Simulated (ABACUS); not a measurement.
**Run report: InP, band-structure run (part 2 of 3)**

The same run, continued: InP (4 atoms in the cell); Kohn-Sham DFT of a periodic cell, PBE, spin-orbit coupling, PseudoDojo NC FR 0.4 PBE stringent, no spin polarisation (ABACUS 3.10.1); cutoff 1360.57 eV, 4×4×3 k-mesh, fermi-dirac of 0.05 eV. The structure derives from a Materials Project entry.

Geometry of the input (Å; fractional positions):
```
4.1681  0.0000  0.0000
-2.0841  3.6097  0.0000
0.0000  0.0000  6.8400
In 0.3333  0.6667  0.0002
In 0.6667  0.3333  0.5002
P  0.3333  0.6667  0.3748
P  0.6667  0.3333  0.8748
```

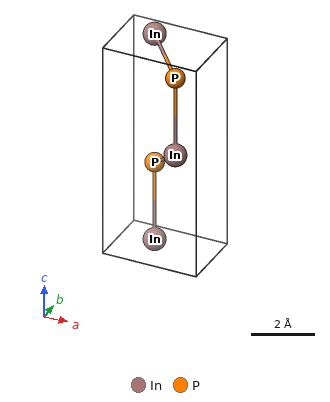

Figure 1. The structure (ball-and-stick view of the cell of the calculation, seen slightly off an axis).

What the program printed, continued
```
----------------------------------------------------------
 E_KohnSham     -825.3683058395      -11229.7119080232
 E_Harris       -825.3355437967      -11229.2661575641
 E_Fermi        0.6241068116         8.4914087990
----------------------------------------------------------

 LCAO ALGORITHM --------------- ION=   1  ELEC=   6--------------------------------
total magnetism (Bohr mag/cell)	-1.84929e-16	-1.5745e-16	6.37703e-16
       absolute magnetism (Bohr mag/cell) = 6.35967e-15

 Density error is 0.000125000714302
----------------------------------------------------------
     Energy           Rydberg                 eV
----------------------------------------------------------
 E_KohnSham     -825.3683069071      -11229.7119225496
 E_Harris       -825.3539282684      -11229.5162911335
 E_Fermi        0.6243268941         8.4944031749
----------------------------------------------------------

 LCAO ALGORITHM --------------- ION=   1  ELEC=   7--------------------------------
total magnetism (Bohr mag/cell)	4.45406e-16	8.30611e-16	4.06029e-15
       absolute magnetism (Bohr mag/cell) = 7.57752e-15

 Density error is 1.64240733528e-05
----------------------------------------------------------
     Energy           Rydberg                 eV
----------------------------------------------------------
 E_KohnSham     -825.3683070739      -11229.7119248188
 E_Harris       -825.3686543321      -11229.7166495096
 E_Fermi        0.6245149186         8.4969613793
----------------------------------------------------------

 LCAO ALGORITHM --------------- ION=   1  ELEC=   8--------------------------------
total magnetism (Bohr mag/cell)	-2.98318e-16	-5.58338e-16	3.89628e-16
       absolute magnetism (Bohr mag/cell) = 6.88859e-15

 Density error is 5.32795018785e-06
----------------------------------------------------------
     Energy           Rydberg                 eV
----------------------------------------------------------
 E_KohnSham     -825.3683070749      -11229.7119248323
 E_Harris       -825.3687027974      -11229.7173089127
 E_Fermi        0.6245233491         8.4970760812
----------------------------------------------------------

 LCAO ALGORITHM --------------- ION=   1  ELEC=   9--------------------------------
total magnetism (Bohr mag/cell)	-2.15604e-16	3.99271e-16	4.52189e-16
       absolute magnetism (Bohr mag/cell) = 6.23582e-15

 Density error is 1.30775539881e-06
----------------------------------------------------------
     Energy           Rydberg                 eV
----------------------------------------------------------
 E_KohnSham     -825.3683070753      -11229.7119248377
 E_Harris       -825.3682177121      -11229.7107089895
 E_Fermi        0.6245151350         8.4969643230
----------------------------------------------------------

 LCAO ALGORITHM --------------- ION=   1  ELEC=  10--------------------------------
total magnetism (Bohr mag/cell)	-9.87953e-17	1.07382e-15	2.24317e-15
       absolute magnetism (Bohr mag/cell) = 6.4337e-15

 Density error is 9.36027392395e-08
----------------------------------------------------------
     Energy           Rydberg                 eV
----------------------------------------------------------
 E_KohnSham     -825.3683070753      -11229.7119248384
 E_KS(sigma->0) -825.3683056414      -11229.7119053286
 E_Harris       -825.3683121557      -11229.7119939600
 E_band         -94.3523726301       -1283.7298875885
 E_one_elec     -591.7470407860      -8051.1315293275
 E_Hartree      299.7710691020       4078.5946353392
 E_xc           -120.5178086043      -1639.7289074917
 E_Ewald        -412.8745239192      -5617.4460843388
 E_entropy(-TS) -0.0000028679        -0.0000390195
 E_descf        0.0000000000         0.0000000000
 E_exx          0.0000000000         0.0000000000
 E_Fermi        0.6245165007         8.4969829044
----------------------------------------------------------

 charge density convergence is achieved
 final etot is -11229.711925 eV
 EFERMI = 8.4969829044 eV

 STATE ENERGY(eV) AND OCCUPATIONS    NSPIN == 4
 1/48 kpoint (Cartesian) = 0.0000 0.0000 0.0000 (2927 pws)
       1       -107.049      0.0208333
       2       -107.049      0.0208333
       3       -107.049      0.0208333
       4       -107.049      0.0208333
       5       -70.0334      0.0208333
       6       -70.0334      0.0208333
       7       -70.0285      0.0208333
       8       -70.0285      0.0208333
       9       -63.4744      0.0208333
      10       -63.4744      0.0208333
      11       -63.4728      0.0208333
      12       -63.4728      0.0208333
      13       -63.4705      0.0208333
      14       -63.4705      0.0208333
      15       -63.4692      0.0208333
      16       -63.4692      0.0208333
      17       -6.71464      0.0208333
      18       -6.71464      0.0208333
      19       -6.69769      0.0208333
      20       -6.69769      0.0208333
      21       -6.69731      0.0208333
      22       -6.69731      0.0208333
      23       -6.68566      0.0208333
      24       -6.68566      0.0208333
      25       -5.92058      0.0208333
      26       -5.92058      0.0208333
      27       -5.90233      0.0208333
      28       -5.90233      0.0208333
      29       -5.84284      0.0208333
      30       -5.84284      0.0208333
      31       -5.82516      0.0208333
      32       -5.82516      0.0208333
      33       -5.81821      0.0208333
      34       -5.81821      0.0208333
      35       -5.77396      0.0208333
      36       -5.77396      0.0208333
      37       -3.34818      0.0208333
      38       -3.34818      0.0208333
      39       -1.69793      0.0208333
      40       -1.69793      0.0208333
      41        2.38515      0.0208333
      42        2.38515      0.0208333
      43        7.02908      0.0208333
      44        7.02908      0.0208333
      45        7.13477      0.0208333
      46        7.13477      0.0208333
      47        7.97996      0.0208327
      48        7.97996      0.0208327
      49        8.09934      0.0208260
      50        8.09934      0.0208260
      51        8.13794      0.0208175
      52        8.13794      0.0208175
      53        8.83537    2.39358e-05
      54        8.83537    2.39358e-05
      55        9.32049    1.46516e-09
      56        9.32049    1.46516e-09
      57        11.8021    4.08542e-31
      58        11.8021    4.08542e-31
      59        12.1610    3.11794e-34
      60        12.1610    3.11794e-34
      61        12.4468    1.02642e-36
      62        12.4468    1.02642e-36
      63        13.4747    1.21006e-45
      64        13.4747    1.21006e-45
      65        13.6978    1.39617e-47
      66        13.6978    1.39617e-47
      67        16.0105    1.14124e-67
      68        16.0105    1.14124e-67
      69        16.0166    1.01020e-67
      70        16.0166    1.01020e-67
      71        16.1078    1.63038e-68
      72        16.1078    1.63038e-68
      73        17.0937    4.45628e-77
      74        17.0937    4.45628e-77
      75        18.4668    5.27500e-89
      76        18.4668    5.27500e-89

 2/48 kpoint (Cartesian) = 0.25000 0.14434 0.0000 (2922 pws)
       1       -107.049      0.0208333
       2       -107.049      0.0208333
       3       -107.049      0.0208333
       4       -107.049      0.0208333
       5       -70.0366      0.0208333
       6       -70.0349      0.0208333
       7       -70.0327      0.0208333
       8       -70.0319      0.0208333
       9       -63.4749      0.0208333
      10       -63.4746      0.0208333
      11       -63.4739      0.0208333
      12       -63.4736      0.0208333
      13       -63.4713      0.0208333
      14       -63.4712      0.0208333
      15       -63.4704      0.0208333
      16       -63.4704      0.0208333
      17       -6.75891      0.0208333
      18       -6.71789      0.0208333
      19       -6.70170      0.0208333
      20       -6.69899      0.0208333
      21       -6.69528      0.0208333
      22       -6.68607      0.0208333
      23       -6.67145      0.0208333
      24       -6.65231      0.0208333
      25       -5.98714      0.0208333
      26       -5.92380      0.0208333
      27       -5.89797      0.0208333
      28       -5.85784      0.0208333
      29       -5.85331      0.0208333
      30       -5.83338      0.0208333
      31       -5.82170      0.0208333
      32       -5.81506      0.0208333
      33       -5.81103      0.0208333
      34       -5.80426      0.0208333
      35       -5.78217      0.0208333
      36       -5.77654      0.0208333
      37       -2.76249      0.0208333
      38       -2.75900      0.0208333
      39       -1.30220      0.0208333
      40       -1.29868      0.0208333
      41        2.57166      0.0208333
      42        2.58071      0.0208333
      43        4.80703      0.0208333
      44        4.87725      0.0208333
      45        5.25646      0.0208333
      46        5.27838      0.0208333
      47        6.33269      0.0208333
      48        6.33775      0.0208333
      49        7.27223      0.0208333
      50        7.34742      0.0208333
      51        7.57127      0.0208333
      52        7.57397      0.0208333
      53        10.2927    5.26230e-18
      54        10.2979    4.74234e-18
      55        10.5477    3.21001e-20
      56        10.6102    9.18975e-21
      57        12.2688    3.60522e-35
      58        12.3440    8.01741e-36
      59        12.5392    1.61470e-37
      60        12.7122    5.07615e-39
      61        12.7997    8.83089e-40
      62        12.8489    3.29761e-40
      63        14.3550    2.73048e-53
      64        14.4299    6.11311e-54
      65        14.7521    9.72125e-57
      66        14.7951    4.11208e-57
      67        15.2322    6.56208e-61
      68        15.2617    3.64322e-61
      69        15.2840    2.32931e-61
      70        15.3069    1.47496e-61
      71        16.2056    2.30222e-69
      72        16.2302    1.41020e-69
      73        17.8746    7.34727e-84
      74        17.9955    6.54118e-85
      75        19.3649        0.00000
      76        19.3714        0.00000

 3/48 kpoint (Cartesian) = 0.50000 0.28868 0.0000 (2923 pws)
       1       -107.049      0.0208333
       2       -107.049      0.0208333
       3       -107.049      0.0208333
       4       -107.049      0.0208333
       5       -70.0370      0.0208333
       6       -70.0370      0.0208333
       7       -70.0331      0.0208333
       8       -70.0331      0.0208333
       9       -63.4750      0.0208333
      10       -63.4750      0.0208333
      11       -63.4740      0.0208333
      12       -63.4740      0.0208333
      13       -63.4717      0.0208333
      14       -63.4717      0.0208333
      15       -63.4709      0.0208333
      16       -63.4709      0.0208333
      17       -6.75621      0.0208333
      18       -6.75621      0.0208333
      19       -6.70213      0.0208333
      20       -6.70213      0.0208333
      21       -6.68545      0.0208333
      22       -6.68545      0.0208333
      23       -6.65224      0.0208333
      24       -6.65224      0.0208333
      25       -5.97151      0.0208333
      26       -5.97151      0.0208333
      27       -5.87888      0.0208333
      28       -5.87888      0.0208333
      29       -5.84272      0.0208333
      30       -5.84272      0.0208333
      31       -5.80537      0.0208333
      32       -5.80537      0.0208333
      33       -5.79936      0.0208333
      34       -5.79936      0.0208333
      35       -5.76839      0.0208333
      36       -5.76839      0.0208333
      37       -1.74764      0.0208333
      38       -1.74764      0.0208333
      39       -1.03935      0.0208333
      40       -1.03935      0.0208333
      41        2.33541      0.0208333
      42        2.33541      0.0208333
      43        3.20790      0.0208333
      44        3.20790      0.0208333
      45        4.64639      0.0208333
      46        4.64639      0.0208333
      47        5.79193      0.0208333
      48        5.79193      0.0208333
      49        6.17283      0.0208333
      50        6.17283      0.0208333
      51        7.09933      0.0208333
      52        7.09933      0.0208333
      53        9.97788    2.85631e-15
      54        9.97788    2.85631e-15
      55        10.6903    1.85321e-21
      56        10.6903    1.85321e-21
      57        11.8489    1.59992e-31
      58        11.8489    1.59992e-31
      59        12.8387    4.04822e-40
      60        12.8387    4.04822e-40
      61        13.8059    1.60664e-48
      62        13.8059    1.60664e-48
      63        14.1052    4.04110e-51
      64        14.1052    4.04110e-51
      65        15.6045    3.83680e-64
      66        15.6045    3.83680e-64
      67        17.4509    3.51574e-80
      68        17.4509    3.51574e-80
      69        17.6572    5.67211e-82
      70        17.6572    5.67211e-82
      71        18.3372    7.03743e-88
      72        18.3372    7.03743e-88
      73        18.8056        0.00000
      74        18.8056        0.00000
      75        18.9363        0.00000
      76        18.9363        0.00000

 4/48 kpoint (Cartesian) = 0.75000 0.43301 0.0000 (2910 pws)
       1       -107.049      0.0208333
       2       -107.049      0.0208333
       3       -107.049      0.0208333
       4       -107.049      0.0208333
       5       -70.0366      0.0208333
       6       -70.0349      0.0208333
       7       -70.0327      0.0208333
       8       -70.0319      0.0208333
       9       -63.4749      0.0208333
      10       -63.4746      0.0208333
      11       -63.4739      0.0208333
      12       -63.4736      0.0208333
      13       -63.4713      0.0208333
      14       -63.4712      0.0208333
      15       -63.4704      0.0208333
      16       -63.4704      0.0208333
      17       -6.75891      0.0208333
      18       -6.71789      0.0208333
      19       -6.70170      0.0208333
      20       -6.69899      0.0208333
      21       -6.69528      0.0208333
      22       -6.68607      0.0208333
      23       -6.67145      0.0208333
      24       -6.65231      0.0208333
      25       -5.98714      0.0208333
      26       -5.92380      0.0208333
      27       -5.89797      0.0208333
      28       -5.85784      0.0208333
      29       -5.85331      0.0208333
      30       -5.83338      0.0208333
      31       -5.82170      0.0208333
      32       -5.81506      0.0208333
      33       -5.81103      0.0208333
      34       -5.80426      0.0208333
      35       -5.78217      0.0208333
      36       -5.77654      0.0208333
      37       -2.76249      0.0208333
      38       -2.75900      0.0208333
      39       -1.30220      0.0208333
      40       -1.29868      0.0208333
      41        2.57166      0.0208333
      42        2.58071      0.0208333
      43        4.80703      0.0208333
      44        4.87725      0.0208333
      45        5.25646      0.0208333
      46        5.27838      0.0208333
```

Launch command: `OMP_NUM_THREADS=1 mpirun -np 4 abacus > log`.
